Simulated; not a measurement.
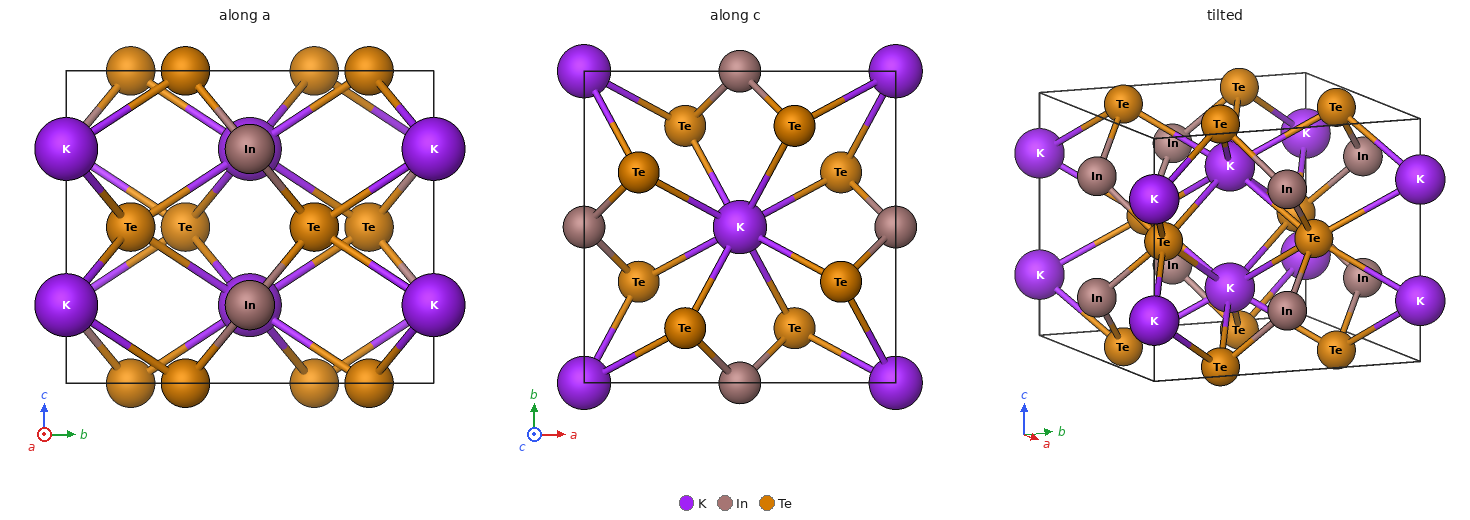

Drawn in the ball-and-stick manner and seen along the a axis, along the c axis and slightly off an axis. Lines trace the edges of the conventional unit cell.

Cell dimensions are a = 8.598 Å, b = 8.598 Å, c = 7.312 Å, α = 90.00°, β = 90.00°, γ = 90.00°.

Sticks mark In–Te up to 3.54 Å, K–Te up to 4.43 Å (cut-off distances).

What ratio of elements does the structure have?

KInTe2. The cell holds 4 K, 4 In, 8 Te, counting shared atoms by their share.

Which of the Bravais lattices applies?

Body-centred tetragonal.

What is Te bonded to?

Four K and two In (about 3.7 Å to K, 2.8 Å to In).

The structure was taken from a measured structure from the Crystallography Open Database. Earlier steps of the study may have refined or changed the cell and positions. It went into a calculation with the program.

Run time: the PBE single point behind this (16 atoms in its input) took 8.1 s on 4 threads of Arm Neoverse V2. The host was shared, so the time is rough. The program was a development build.
